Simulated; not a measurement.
AlNi

The calculation's input:

```
crystal:
  lattice:
    - [1.9910081658, -1.9910295415, 0.0]
    - [1.9910081658, 1.9910295415, 0.0]
    - [0.0, 0.0, 2.9124499431]
  atoms:
    - { symbol: Al, position: [0.0, 0.0, 0.0] }
    - { symbol: Ni, position: [0.5, 0.5, 0.5] }
basis:
  ecutwfc: 420
kpoints:
  mp_grid: { grid: [20, 20, 20] }
hamiltonian:
  xc: pbesol
scf:
  occupations: { method: gaussian, width: 0.15 }
output:
  forces: true
  stress: true
  eigenvalues: true
  write_density: true
  write_potential: true
  elf: true
  volumetric_format: npy
```

Launched as:

```sh
dft run input.yaml --threads 2 --pin off --max-ram 5120MiB --backend cpu --events-out ev --progress --plain --runs-dir out
```

Below, planes, directions and counts refer to the conventional cell (a = 2.82 Å, b = 2.82 Å, c = 2.91 Å, α = 90.00°, β = 90.00°, γ = 90.00°).

Space group P4/mmm; a structure from a database of computed crystals, not necessarily the ambient phase; changed on purpose from its base cell (strain -0.015 along x and y, +0.015 along z, atoms carried along); computed pressure about 3 GPa in this cell; computed without spin polarisation.

Method: DFT PBEsol, scalar-relativistic, plane waves, PAW.

> Predict the valence pseudo-density and electron localisation function between the atoms.

Al–Ni (2.47 Å): ρ is about 0.31 e/Å³ halfway; the ELF is about 0.40 at the midpoint.
Al–Al (2.91 Å): ρ at the midpoint is about 0.22 e/Å³; the ELF is about 0.45 at the midpoint.
Ni–Ni (2.91 Å): ρ is about 0.22 e/Å³ halfway; the ELF is about 0.35 at the midpoint.

> Does the calculation make it a metal, or give it a gap?

It has no gap at the Fermi level at this level of theory.

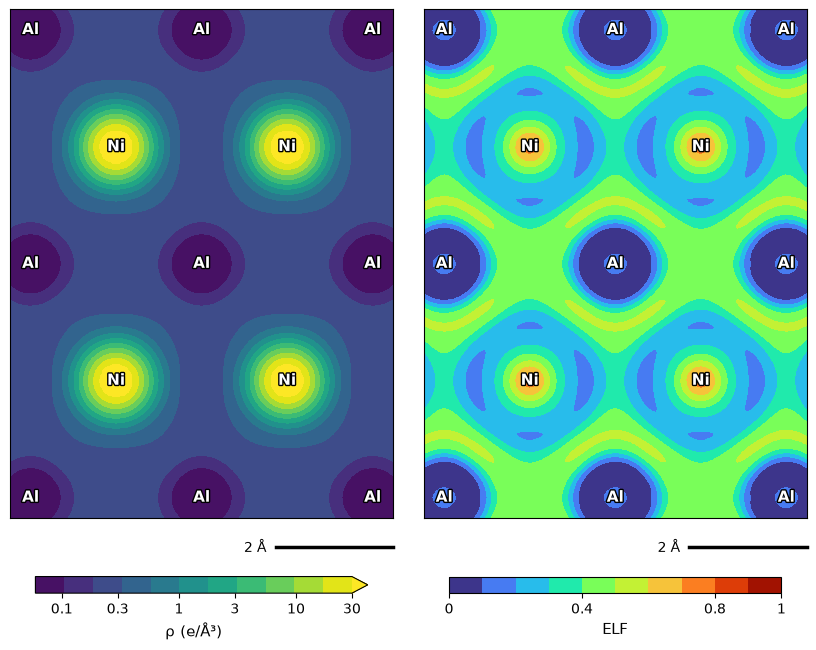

Computed valence pseudo-density and electron localisation function on the (110) plane of the conventional cell, in this order. 

In a PAW calculation such maps are meaningful between the atoms, not at the nuclei.

Timing: the PBEsol single point behind this (2 atoms in its input) took 10 s (wall time) on 2 threads of Arm Neoverse V2, with a peak memory of 0.64 GiB. The host was shared with other jobs. The program was a development build.
